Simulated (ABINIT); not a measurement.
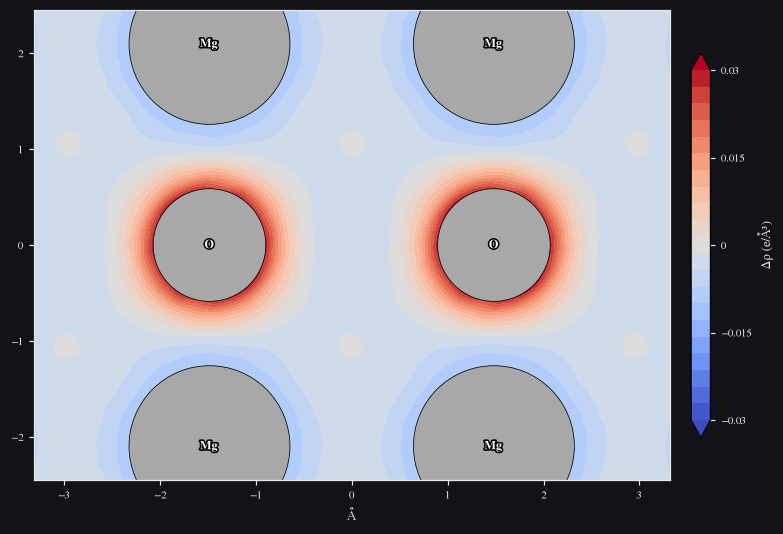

MgO. Difference of the valence pseudo-densities of two functionals at the same geometry, on the (11̄0) plane of the calculation cell: one of LDA and REVPBE less the other.

Both computed with ABINIT (plane waves, PAW), on the same k-point mesh. Grey discs cover the atomic cores.

```yaml
crystal:
  lattice:
    - [0.00000, 2.09700, 2.09700]
    - [2.09700, 0.00000, 2.09700]
    - [2.09700, 2.09700, 0.00000]
  atoms:
    - { symbol: Mg, position: [0.00000, 0.00000, 0.00000] }
    - { symbol: O, position: [0.50000, 0.50000, 0.50000] }
```

Which was subtracted from which, and what does the map show?

Answer. It is REVPBE less LDA. Against LDA, REVPBE gives less density around Mg (−0.006 e/Å³ on average at 1.0 Å from the nucleus), more density around O (+0.013 e/Å³ on average at 0.7 Å from the nucleus) and a change of −0.005 e/Å³ at the midpoint of Mg–O.

Wall times with 2 atoms in the input: LDA band structure, 26 s; revPBE band structure, 34 s. They ran on one thread of Arm Neoverse V2. Launch command: `abinit run.abi > log 2>&1`. The times give a sense of scale, and aren't a controlled comparison. The hosts were shared, so the times are rough.
